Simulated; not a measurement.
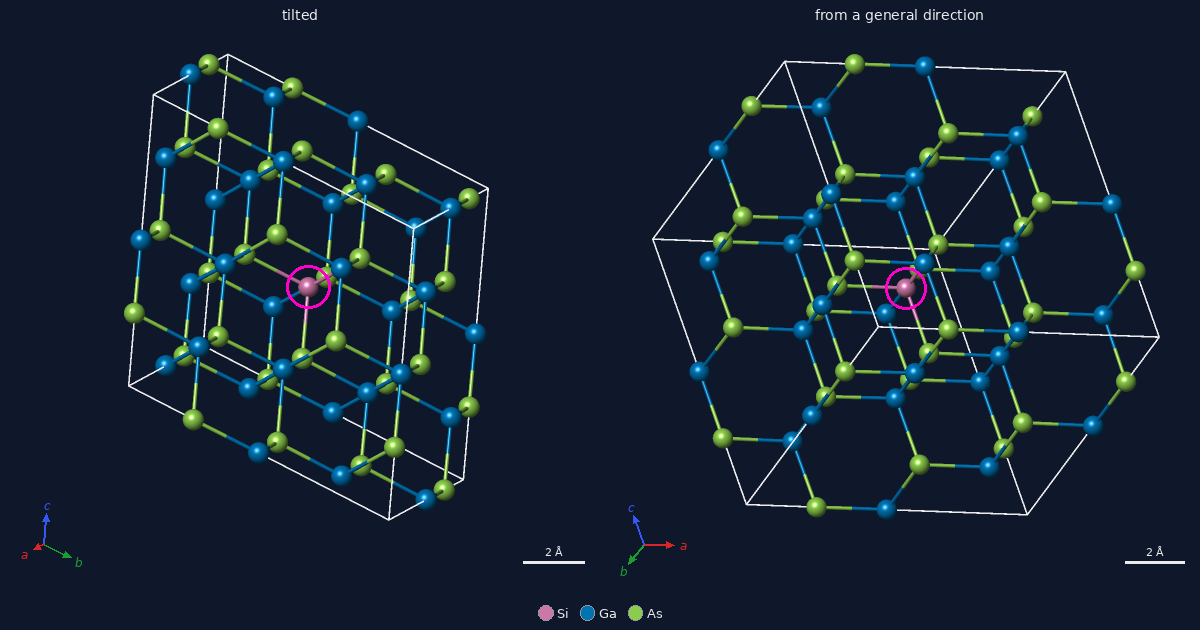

Ball-and-stick representation of a periodic structure, projected slightly off an axis and from a general direction. Atoms at the boundary of the supercell (the box) are drawn once for each face, edge or corner they touch. The host is GaAs, in a cell of 32 sites, and the cell carries a charge of +1. A ring marks the defect's site.

> What defect is present?

Silicon on a gallium site (a substitutional impurity). It is bonded to four As in a tetrahedral arrangement at about 2.4 Å.

The atoms were relaxed in the host's cell with the program, DFT PBEsol, scalar-relativistic, plane waves, PAW.

Run time: the PBEsol relaxation behind this (32 atoms in its input) took 22 s (wall time) on 8 threads of Arm Neoverse V2, with a peak memory of 2.2 GiB. The machine was shared, so the time is rough. The program was a development build.
